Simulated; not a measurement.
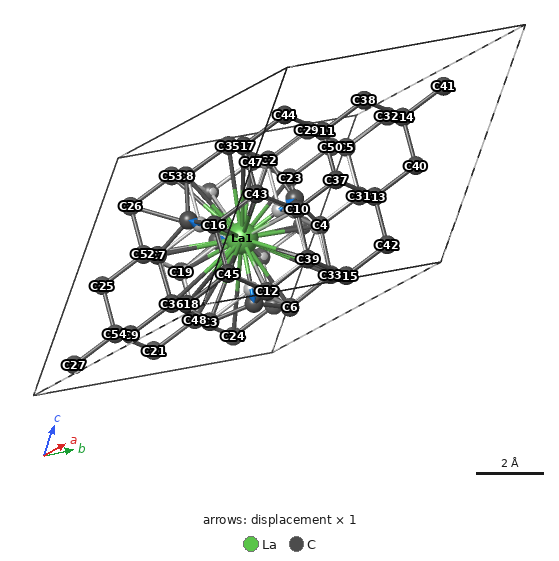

A relaxation of a defect cell of composition LaC53. The starting structure is drawn faded, the final one solid; blue arrows show the displacements, at their true length.

The picture is a ball-and-stick view of the cell of the calculation (origin shifted), seen from a free direction.

These are results of DFT, PBE, plane-wave PAW, default files, scalar-relativistic, not measurements. (plane-wave cutoff 420 eV; k-point mesh 3 × 3 × 3; occupations fermi dirac; smearing width 0.01 eV; collinear spin; atoms relaxed in a fixed cell; force threshold 0.03 eV/Å; at most 40 steps)

### What did the optimiser do to the structure, and how much energy did it gain?

The atom that moves furthest is a C atom (0.57 Å along [1 1 1]). Largest moves by element: C 0.57 Å, La 0.01 Å. The cell stays as it was. Among the contacts that change: C–La 1.424 → 1.987 Å, C–La 1.588 → 2.040 Å, C–C 2.522 → 2.097 Å, C–C 1.544 → 1.453 Å. Among the angles between lasting bonds that change: La–C–C 109.5° → 90.6°, C–C–C 109.5° → 90.9°, C–C–C 109.5° → 93.6°. After 7 geometry steps the energy has fallen by 28.205 eV per cell of the calculation. Largest force component: 30 eV/Å at the start, 0.0078 eV/Å at the end. The program noted that the starting moments weren't kept. Cost: 2.7 min on 4 threads of Intel(R) Xeon(R) Platinum 8375C CPU @ 2.90GHz (Ice Lake) (shared host), peak memory 1.9 GiB.

Limits of the set-up: the periodic images lie only 7.6 Å apart, so the values are limited by the cell's size.
